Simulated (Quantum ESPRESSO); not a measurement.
Run report: CuTe, band-structure run (part 1 of 3)

The run: band-structure run of CuTe (Pmmn, 4 atoms in the cell). Method and program: Kohn-Sham DFT of a periodic cell, LDA, GBRV 1.5 LDA, no spin polarisation (Quantum ESPRESSO 7.5).

The structure derives from an entry of the Crystallography Open Database.

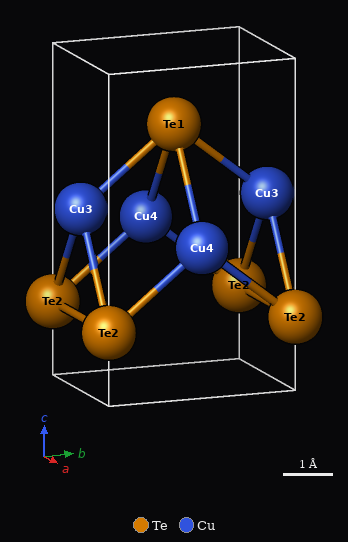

**Figure 1.** The structure as given in the input (ball-and-stick view of the cell of the calculation, seen slightly off an axis; atoms are numbered from 1 in the order of the input). An atom can appear more than once, as a periodic image.

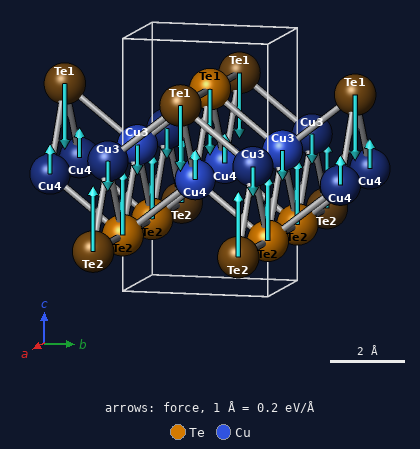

**Figure 2.** Forces on the atoms as teal arrows (ball-and-stick view of the cell of the calculation, seen slightly off an axis; neighbours outside the cell are drawn fainter; atoms are numbered from 1 in the order of the input). The largest act on Te1, Te2 (0.37 eV/Å); Cu3, Cu4 (0.17 eV/Å). The geometry is not a stationary point of this energy.

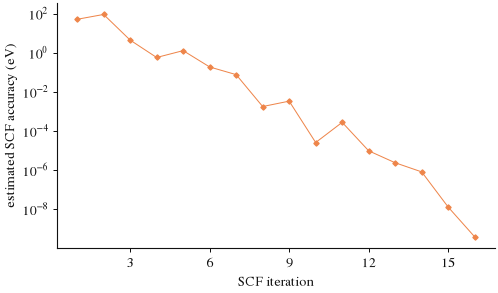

**Figure 3.** Convergence of the self-consistent field: estimated SCF accuracy against the iteration. The field takes 16 iterations in all.

The input that produced these results follows, with the program's output.

**The input**
```
&CONTROL
  calculation = 'scf'
  prefix = 'pwscf'
  outdir = './tmp'
  pseudo_dir = './pseudo'
  tprnfor = .true.
  tstress = .true.
  disk_io = 'low'
/
&SYSTEM
  ibrav = 0
  celldm(1) = 8
  nat = 4
  ntyp = 2
  ecutwfc = 56
  ecutrho = 448
  nbnd = 34
  occupations = 'smearing'
  smearing = 'fd'
  degauss = 0.00367493
/
&ELECTRONS
  conv_thr = 8d-10
  electron_maxstep = 120
  mixing_beta = 0.5
/
ATOMIC_SPECIES
Te   127.6000 te_lda_v1.uspp.F.UPF
Cu    63.5460 cu_lda_v1.2.uspp.F.UPF
CELL_PARAMETERS alat
  0.7452607403993   0.0000000000000   0.0000000000000
  0.0000000000000   0.9665949127461   0.0000000000000
  0.0000000000000   0.0000000000000   1.6431168653621
ATOMIC_POSITIONS crystal
Te     0.5000000000    0.5000000000    0.7787000000
Te     0.0000000000    0.0000000000    0.2213000000
Cu     0.5000000000    0.0000000000    0.5473000000
Cu     0.0000000000    0.5000000000    0.4527000000
K_POINTS automatic
8 7 4 0 0 0
```

**File bands.in**
```
&CONTROL
  calculation = 'bands'
  prefix = 'pwscf'
  outdir = './tmp'
  pseudo_dir = './pseudo'
  disk_io = 'low'
  verbosity = 'high'
/
&SYSTEM
  ibrav = 0
  celldm(1) = 8
  nat = 4
  ntyp = 2
  ecutwfc = 56
  ecutrho = 448
  nbnd = 34
  occupations = 'smearing'
  smearing = 'fd'
  degauss = 0.00367493
/
&ELECTRONS
  conv_thr = 1d-08
  electron_maxstep = 120
  mixing_beta = 0.5
  diago_full_acc = .true.
  startingwfc = 'random'
/
ATOMIC_SPECIES
Te   127.6000 te_lda_v1.uspp.F.UPF
Cu    63.5460 cu_lda_v1.2.uspp.F.UPF
CELL_PARAMETERS alat
  0.7452607403993   0.0000000000000   0.0000000000000
  0.0000000000000   0.9665949127461   0.0000000000000
  0.0000000000000   0.0000000000000   1.6431168653621
ATOMIC_POSITIONS crystal
Te     0.5000000000    0.5000000000    0.7787000000
Te     0.0000000000    0.0000000000    0.2213000000
Cu     0.5000000000    0.0000000000    0.5473000000
Cu     0.0000000000    0.5000000000    0.4527000000
K_POINTS crystal
60
 0.0000000000  0.0000000000  0.0000000000 1
 0.0833333333  0.0000000000  0.0000000000 1
 0.1666666667  0.0000000000  0.0000000000 1
 0.2500000000  0.0000000000  0.0000000000 1
 0.3333333333  0.0000000000  0.0000000000 1
 0.4166666667  0.0000000000  0.0000000000 1
 0.5000000000  0.0000000000  0.0000000000 1
 0.5000000000  0.1250000000  0.0000000000 1
 0.5000000000  0.2500000000  0.0000000000 1
 0.5000000000  0.3750000000  0.0000000000 1
 0.5000000000  0.5000000000  0.0000000000 1
 0.4166666667  0.5000000000  0.0000000000 1
 0.3333333333  0.5000000000  0.0000000000 1
 0.2500000000  0.5000000000  0.0000000000 1
 0.1666666667  0.5000000000  0.0000000000 1
 0.0833333333  0.5000000000  0.0000000000 1
 0.0000000000  0.5000000000  0.0000000000 1
 0.0000000000  0.4000000000  0.0000000000 1
 0.0000000000  0.3000000000  0.0000000000 1
 0.0000000000  0.2000000000  0.0000000000 1
 0.0000000000  0.1000000000  0.0000000000 1
 0.0000000000  0.0000000000  0.0000000000 1
 0.0000000000  0.0000000000  0.2500000000 1
 0.0000000000  0.0000000000  0.5000000000 1
 0.0714285714  0.0000000000  0.5000000000 1
 0.1428571429  0.0000000000  0.5000000000 1
 0.2142857143  0.0000000000  0.5000000000 1
 0.2857142857  0.0000000000  0.5000000000 1
 0.3571428571  0.0000000000  0.5000000000 1
 0.4285714286  0.0000000000  0.5000000000 1
 0.5000000000  0.0000000000  0.5000000000 1
 0.5000000000  0.1000000000  0.5000000000 1
 0.5000000000  0.2000000000  0.5000000000 1
 0.5000000000  0.3000000000  0.5000000000 1
 0.5000000000  0.4000000000  0.5000000000 1
 0.5000000000  0.5000000000  0.5000000000 1
 0.4285714286  0.5000000000  0.5000000000 1
 0.3571428571  0.5000000000  0.5000000000 1
 0.2857142857  0.5000000000  0.5000000000 1
 0.2142857143  0.5000000000  0.5000000000 1
 0.1428571429  0.5000000000  0.5000000000 1
 0.0714285714  0.5000000000  0.5000000000 1
 0.0000000000  0.5000000000  0.5000000000 1
 0.0000000000  0.4166666667  0.5000000000 1
 0.0000000000  0.3333333333  0.5000000000 1
 0.0000000000  0.2500000000  0.5000000000 1
 0.0000000000  0.1666666667  0.5000000000 1
 0.0000000000  0.0833333333  0.5000000000 1
 0.0000000000  0.0000000000  0.5000000000 1
 0.0000000000  0.5000000000  0.0000000000 1
 0.0000000000  0.5000000000  0.1666666667 1
 0.0000000000  0.5000000000  0.3333333333 1
 0.0000000000  0.5000000000  0.5000000000 1
 0.5000000000  0.0000000000  0.5000000000 1
 0.5000000000  0.0000000000  0.3333333333 1
 0.5000000000  0.0000000000  0.1666666667 1
 0.5000000000  0.0000000000  0.0000000000 1
 0.5000000000  0.5000000000  0.0000000000 1
 0.5000000000  0.5000000000  0.2500000000 1
 0.5000000000  0.5000000000  0.5000000000 1
```

Run as:
```bash
OMP_NUM_THREADS=1 mpirun -n 2 pw.x -nk 2 -in pw.in > pw.out
OMP_NUM_THREADS=1 mpirun -n 2 pw.x -nk 2 -in bands.in > bands.out
```

**What the program printed**
```
This program is part of the open-source Quantum ESPRESSO suite
     for quantum simulation of materials; please cite
         "P. Giannozzi et al., J. Phys.:Condens. Matter 21 395502 (2009);
         "P. Giannozzi et al., J. Phys.:Condens. Matter 29 465901 (2017);
         "P. Giannozzi et al., J. Chem. Phys. 152 154105 (2020);
          URL
     in publications or presentations arising from this work. More details at

     Message from routine setup:
     using ibrav=0 with symmetry is DISCOURAGED, use correct ibrav instead

     K-points division:     npool     =       2
     Subspace diagonalization in iterative solution of the eigenvalue problem:
     a serial algorithm will be used

     G-vector sticks info
     --------------------
     sticks:   dense  smooth     PW     G-vecs:    dense   smooth      PW
     Sum        1637     833    243                97049    34307    5569

     Using Slab Decomposition

     bravais-lattice index     =            0
     lattice parameter (alat)  =       8.0000  a.u.
     unit-cell volume          =     606.0259 (a.u.)^3
     number of atoms/cell      =            4
     number of atomic types    =            2
     number of electrons       =        50.00
     number of Kohn-Sham states=           34
     kinetic-energy cutoff     =      56.0000  Ry
     charge density cutoff     =     448.0000  Ry
     scf convergence threshold =      8.0E-10
     mixing beta               =       0.5000
     number of iterations used =            8  plain     mixing
     Exchange-correlation= SLA  PZ   NOGX NOGC
                           (   1   1   0   0   0   0   0)

     celldm(1)=   8.000000  celldm(2)=   0.000000  celldm(3)=   0.000000
     celldm(4)=   0.000000  celldm(5)=   0.000000  celldm(6)=   0.000000

     crystal axes: (cart. coord. in units of alat)
               a(1) = (   0.745261   0.000000   0.000000 )
               a(2) = (   0.000000   0.966595   0.000000 )
               a(3) = (   0.000000   0.000000   1.643117 )

     reciprocal axes: (cart. coord. in units 2 pi/alat)
               b(1) = (  1.341812  0.000000  0.000000 )
               b(2) = (  0.000000  1.034560  0.000000 )
               b(3) = (  0.000000  0.000000  0.608599 )

     PseudoPot. # 1 for Te read from file:
     te_lda_v1.uspp.F.UPF
     Pseudo is Ultrasoft + core correction, Zval =  6.0
     Generated by new atomic code, or converted to UPF format
     Using radial grid of  891 points,  5 beta functions with:
                l(1) =   0
                l(2) =   0
                l(3) =   1
                l(4) =   1
                l(5) =   2
     Q(r) pseudized with  6 coefficients,  rinner =    1.800   1.800   1.800
                                                       1.800   1.800

     PseudoPot. # 2 for Cu read from file:
     cu_lda_v1.2.uspp.F.UPF
     Pseudo is Ultrasoft + core correction, Zval = 19.0
     Generated by new atomic code, or converted to UPF format
     Using radial grid of  867 points,  6 beta functions with:
                l(1) =   0
                l(2) =   0
                l(3) =   1
                l(4) =   1
                l(5) =   2
                l(6) =   2
     Q(r) pseudized with  8 coefficients,  rinner =    1.150   1.150   1.150
                                                       1.150   1.150

     atomic species   valence    mass     pseudopotential
     Te                6.00   127.60000     Te( 1.00)
     Cu               19.00    63.54600     Cu( 1.00)

      8 Sym. Ops., with inversion, found ( 4 have fractional translation)

   Cartesian axes

     site n.     atom                  positions (alat units)
         1        Te     tau(   1) = (   0.3726304   0.4832975   1.2794951  )
         2        Te     tau(   2) = (   0.0000000   0.0000000   0.3636218  )
         3        Cu     tau(   3) = (   0.3726304   0.0000000   0.8992779  )
         4        Cu     tau(   4) = (   0.0000000   0.4832975   0.7438390  )

     number of k points=    60  Fermi-Dirac smearing, width (Ry)=  0.0037
                       cart. coord. in units 2pi/alat
        k(    1) = (   0.0000000   0.0000000   0.0000000), wk =   0.0089286
        k(    2) = (   0.0000000   0.0000000   0.1521499), wk =   0.0178571
        k(    3) = (   0.0000000   0.0000000  -0.3042997), wk =   0.0089286
        k(    4) = (   0.0000000   0.1477942   0.0000000), wk =   0.0178571
        k(    5) = (   0.0000000   0.1477942   0.1521499), wk =   0.0357143
        k(    6) = (   0.0000000   0.1477942  -0.3042997), wk =   0.0178571
        k(    7) = (   0.0000000   0.2955884   0.0000000), wk =   0.0178571
        k(    8) = (   0.0000000   0.2955884   0.1521499), wk =   0.0357143
        k(    9) = (   0.0000000   0.2955884  -0.3042997), wk =   0.0178571
        k(   10) = (   0.0000000   0.4433827   0.0000000), wk =   0.0178571
        k(   11) = (   0.0000000   0.4433827   0.1521499), wk =   0.0357143
        k(   12) = (   0.0000000   0.4433827  -0.3042997), wk =   0.0178571
        k(   13) = (   0.1677265   0.0000000   0.0000000), wk =   0.0178571
        k(   14) = (   0.1677265   0.0000000   0.1521499), wk =   0.0357143
        k(   15) = (   0.1677265   0.0000000  -0.3042997), wk =   0.0178571
        k(   16) = (   0.1677265   0.1477942   0.0000000), wk =   0.0357143
        k(   17) = (   0.1677265   0.1477942   0.1521499), wk =   0.0714286
        k(   18) = (   0.1677265   0.1477942  -0.3042997), wk =   0.0357143
        k(   19) = (   0.1677265   0.2955884   0.0000000), wk =   0.0357143
        k(   20) = (   0.1677265   0.2955884   0.1521499), wk =   0.0714286
        k(   21) = (   0.1677265   0.2955884  -0.3042997), wk =   0.0357143
        k(   22) = (   0.1677265   0.4433827   0.0000000), wk =   0.0357143
        k(   23) = (   0.1677265   0.4433827   0.1521499), wk =   0.0714286
        k(   24) = (   0.1677265   0.4433827  -0.3042997), wk =   0.0357143
        k(   25) = (   0.3354531   0.0000000   0.0000000), wk =   0.0178571
        k(   26) = (   0.3354531   0.0000000   0.1521499), wk =   0.0357143
        k(   27) = (   0.3354531   0.0000000  -0.3042997), wk =   0.0178571
        k(   28) = (   0.3354531   0.1477942   0.0000000), wk =   0.0357143
        k(   29) = (   0.3354531   0.1477942   0.1521499), wk =   0.0714286
        k(   30) = (   0.3354531   0.1477942  -0.3042997), wk =   0.0357143
        k(   31) = (   0.3354531   0.2955884   0.0000000), wk =   0.0357143
        k(   32) = (   0.3354531   0.2955884   0.1521499), wk =   0.0714286
        k(   33) = (   0.3354531   0.2955884  -0.3042997), wk =   0.0357143
        k(   34) = (   0.3354531   0.4433827   0.0000000), wk =   0.0357143
        k(   35) = (   0.3354531   0.4433827   0.1521499), wk =   0.0714286
        k(   36) = (   0.3354531   0.4433827  -0.3042997), wk =   0.0357143
        k(   37) = (   0.5031796   0.0000000   0.0000000), wk =   0.0178571
        k(   38) = (   0.5031796   0.0000000   0.1521499), wk =   0.0357143
        k(   39) = (   0.5031796   0.0000000  -0.3042997), wk =   0.0178571
        k(   40) = (   0.5031796   0.1477942   0.0000000), wk =   0.0357143
        k(   41) = (   0.5031796   0.1477942   0.1521499), wk =   0.0714286
        k(   42) = (   0.5031796   0.1477942  -0.3042997), wk =   0.0357143
        k(   43) = (   0.5031796   0.2955884   0.0000000), wk =   0.0357143
        k(   44) = (   0.5031796   0.2955884   0.1521499), wk =   0.0714286
        k(   45) = (   0.5031796   0.2955884  -0.3042997), wk =   0.0357143
        k(   46) = (   0.5031796   0.4433827   0.0000000), wk =   0.0357143
        k(   47) = (   0.5031796   0.4433827   0.1521499), wk =   0.0714286
        k(   48) = (   0.5031796   0.4433827  -0.3042997), wk =   0.0357143
        k(   49) = (  -0.6709061   0.0000000   0.0000000), wk =   0.0089286
        k(   50) = (  -0.6709061   0.0000000   0.1521499), wk =   0.0178571
        k(   51) = (  -0.6709061   0.0000000  -0.3042997), wk =   0.0089286
        k(   52) = (  -0.6709061   0.1477942   0.0000000), wk =   0.0178571
        k(   53) = (  -0.6709061   0.1477942   0.1521499), wk =   0.0357143
        k(   54) = (  -0.6709061   0.1477942  -0.3042997), wk =   0.0178571
        k(   55) = (  -0.6709061   0.2955884   0.0000000), wk =   0.0178571
        k(   56) = (  -0.6709061   0.2955884   0.1521499), wk =   0.0357143
        k(   57) = (  -0.6709061   0.2955884  -0.3042997), wk =   0.0178571
        k(   58) = (  -0.6709061   0.4433827   0.0000000), wk =   0.0178571
        k(   59) = (  -0.6709061   0.4433827   0.1521499), wk =   0.0357143
        k(   60) = (  -0.6709061   0.4433827  -0.3042997), wk =   0.0178571

     Dense  grid:    97049 G-vectors     FFT dimensions: (  48,  54,  90)

     Smooth grid:    34307 G-vectors     FFT dimensions: (  30,  40,  64)

     Initial potential from superposition of free atoms

     starting charge      47.9996, renormalised to      50.0000
     Starting wfcs are   34 randomized atomic wfcs

     Self-consistent Calculation

     iteration #  1     ecut=    56.00 Ry     beta= 0.50
     Davidson diagonalization with overlap
     ethr =  1.00E-02,  avg # of iterations =  5.5

     total energy              =    -858.23140340 Ry
     estimated scf accuracy    <       3.83683835 Ry

     iteration #  2     ecut=    56.00 Ry     beta= 0.50
     Davidson diagonalization with overlap
     ethr =  7.67E-03,  avg # of iterations =  3.1

     total energy              =    -859.40439832 Ry
     estimated scf accuracy    <       6.74842150 Ry

     iteration #  3     ecut=    56.00 Ry     beta= 0.50
     Davidson diagonalization with overlap
     ethr =  7.67E-03,  avg # of iterations =  2.0

     total energy              =    -860.12655280 Ry
     estimated scf accuracy    <       0.33192333 Ry
```

The LDA band structure behind this (4 atoms in its input) took 3.8 min of wall time on 2 MPI ranks of Intel Xeon at 2.7 GHz. The host was shared with other jobs, which can slow a run.
